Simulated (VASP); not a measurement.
System: zincblende ZnS, space group F-43m (No. 216), 2 atoms in the primitive cell.

```
Zn S
1.0
     0.00000    2.68033    2.68033
     2.68033    0.00000    2.68033
     2.68033    2.68033    0.00000
Zn S
1 1
Direct
  0.25000 0.25000 0.25000
  0.00000 0.00000 0.00000
```

Computed with VASP: PBE, VASP PAW PBE potentials, release 64 (Zn, S), no spin polarisation, no spin-orbit coupling, 10×10×10 k mesh, 520 eV cutoff, Gaussian smearing of 0.03 eV.

Predict the main features of the density of states.

There is a gap; over the k points computed it is 2.22 eV (direct to within 0.02 eV). Within the window shown, the tallest peak of the filled states lies 6.1 eV under the valence-band top, at about 11 states per eV and cell.

LDA, GGA and most meta-GGA functionals understate gaps. The cell is at 4 GPa in this functional. The cell was derived from a database entry in an earlier step, so it needn't be the measured one.

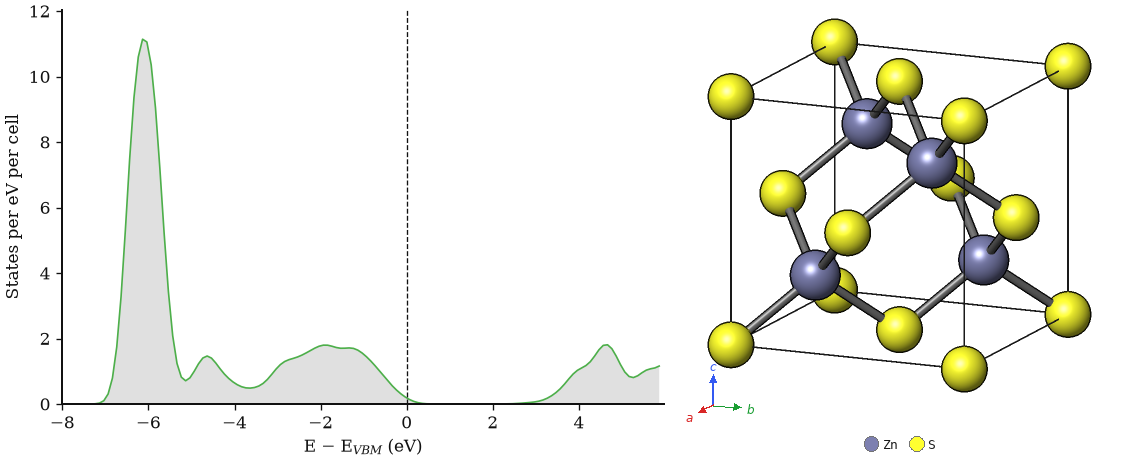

Density of states, beside the structure. Energies are counted from the top of the valence band. The DOS curve is built from the levels of the k mesh with Gaussians 0.55 eV wide, which also blur the band edges; ripples of that width can come from the mesh.

Time and hardware: the PBE band structure behind this (2 atoms in its input) needed 34 s on one MPI rank of Intel Xeon 6975P-C (Granite Rapids). The command was `mpirun -np 1 vasp_std > vasp.out`. The host was shared, so the time is rough.
